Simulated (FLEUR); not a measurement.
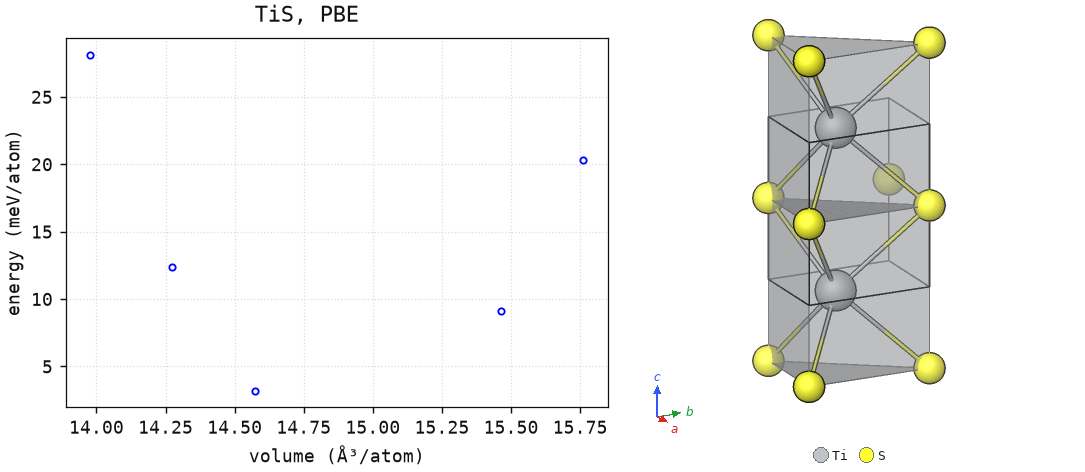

Plotted: energy against volume for TiS, space group P-6m2 (No. 187). The conventional cell is drawn beside the plot.

Cell as given: a = 3.267 Å, b = 3.267 Å, c = 3.217 Å, α = 90.00°, β = 90.00°, γ = 120.00°; 2 atoms.

How it was computed, with FLEUR MaX-R8.1 (later development tree): all-electron LAPW DFT, no spin polarisation; energies at scaled volumes of the given cell, shape and fractions fixed, counted from the fit's minimum, third-order Birch-Murnaghan fit. Level: PBE.

- k mesh: 9×9×8
- occupations: Fermi–Dirac
- smearing width: 0.05 eV
- potentials: all electron
- program settings: basis FLAPW, kmax 4.97 1/bohr

The points at volume 14.87 Å³/atom and 15.17 Å³/atom are left out of the plot. What values does the calculation give there?

```
volume (Å³/atom)  energy (meV/atom)
           14.87               0.02
           15.17               2.16
```

Keep in mind: shape and atomic fractions are frozen while scaling, which makes layered, chain and framework solids too stiff.
